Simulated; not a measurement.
## Electronic structure of Al$_{2}$Cu in real space

```xyz
6
Lattice="3.8698 0.0000 0.0000 0.0000 3.8698 0.0000 0.0000 0.0000 5.4484" Properties=species:S:1:pos:R:3 pbc="T T T"
Cu    0.0000    0.0000    2.7242
Cu    1.9349    1.9349    0.0000
Al    1.9349    0.0000    1.3621
Al    0.0000    1.9349    4.0863
Al    0.0000    1.9349    1.3621
Al    1.9349    0.0000    4.0863
```

Space group I4/mmm; a cell that goes back to a database of computed crystals (as listed there, or changed since), not necessarily the ambient phase; computed pressure about 20 GPa in this cell.

Level of theory: Kohn-Sham DFT of a periodic cell, PBEsol, built-in PAW.

The density is the valence pseudo-density of a PAW calculation; it isn't the true density close to the nuclei.

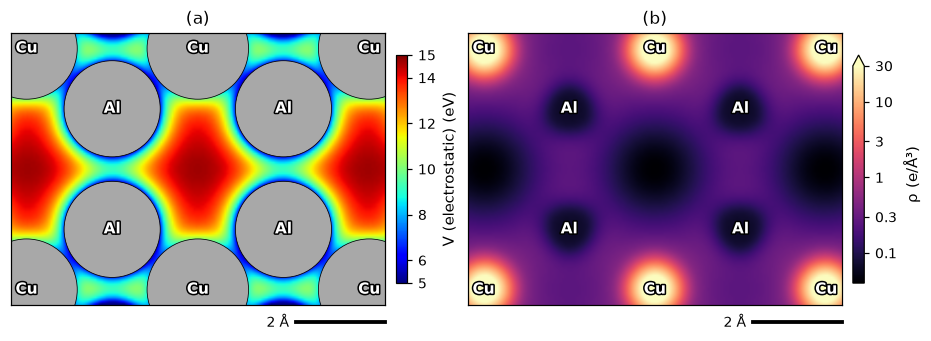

Figure 1. (a) electrostatic potential energy of an electron; (b) valence pseudo-density on the (010) plane of the conventional cell. Grey discs cover the atomic cores in the potential map.

Interpret the plot.

Atoms in the plane: Cu and Al.
Al–Cu (2.37 Å): ρ at the midpoint is about 0.39 e/Å³.
Between the atoms the lowest density in this plane is 0.04 e/Å³.
Outside the cores the potential energy rises away from the atoms and is highest about 2.4 Å from the nearest atoms; its zero is arbitrary.

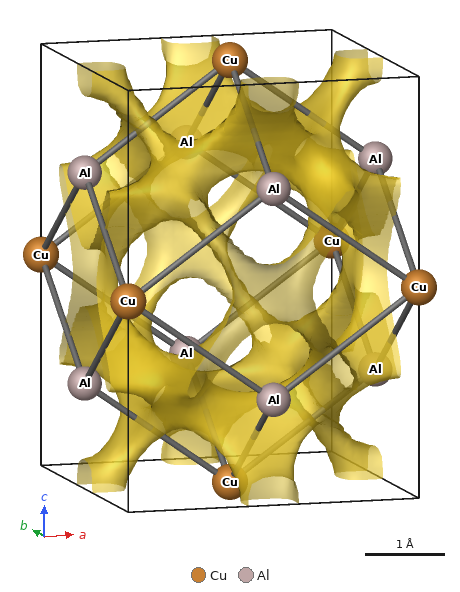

Figure 2. Isosurface of the electron localisation function at 0.6 (yellow), seen at an oblique angle. Only the valence region is drawn (cores and ρ < 0.01 e/Å³ removed). Sticks mark near contacts.

Where are the electrons localised?

At this value the surface marks out one network that runs through the whole crystal, counted in one cell of 6 atoms. Any copies at cell faces, edges or corners count once. Along the contacts the grid gives the following. Al–Cu (2.37 Å): the ELF peaks at about 0.65 between the atoms.

Does the calculation make it a metal, or give it a gap?

It is gapless in this calculation (a metal or semimetal).

The PBEsol cell relaxation behind this (3 atoms in its input) took 22 s (wall time) on 2 threads of Arm Neoverse N1, with a peak memory of 0.37 GiB. Launch command: `dft run input.yaml --threads 2 --pin off --max-ram 5632MiB --backend cpu --events-out ev --progress --plain --runs-dir out`. The host was shared, so the time is rough. The program was a development build.
